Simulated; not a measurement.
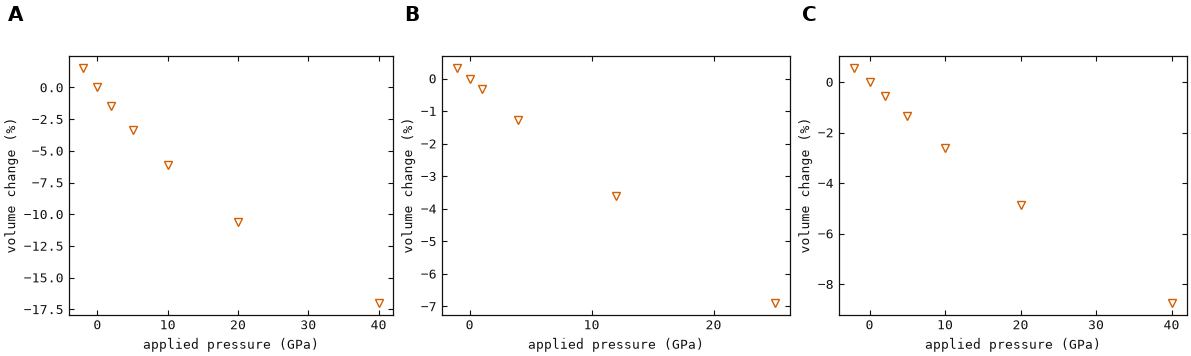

Each panel shows the volume change against applied pressure for one of these solids: Ga₂Pt, Fm-3m (No. 225), 17.4 Å³/atom; Ta₂N, P-31m (No. 162), 13.3 Å³/atom; TaN, P-6m2 (No. 187), 10.8 Å³/atom.

Method: volume, enthalpy and cell of a crystal along a series of hydrostatic pressures at zero temperature, keeping its symmetry; changes are against the given cell; the k mesh follows the cell and the gap; plane waves with PAW datasets, Γ-centred k mesh. Level: r2SCAN, no spin polarisation.

Which panel belongs to which solid?

Answer. A is Ga₂Pt (volume change from −17.01 % to 1.55 %); B is Ta₂N (volume change from −6.90 % to 0.33 %); C is TaN (volume change from −8.75 % to 0.56 %).

For Ta₂N, limits of the calculation: no spin polarisation, a magnetic state may lie lower; odd electron count without spin.

Cost: 20 timed runs behind this (inputs of 2 to 9 atoms) took 22 s to 11 min of wall time each (median 64 s), on 1 to 2 threads of various AMD EPYC, Arm Neoverse and Intel Xeon processors. The hosts were shared, so the times are rough. The program was a development build.
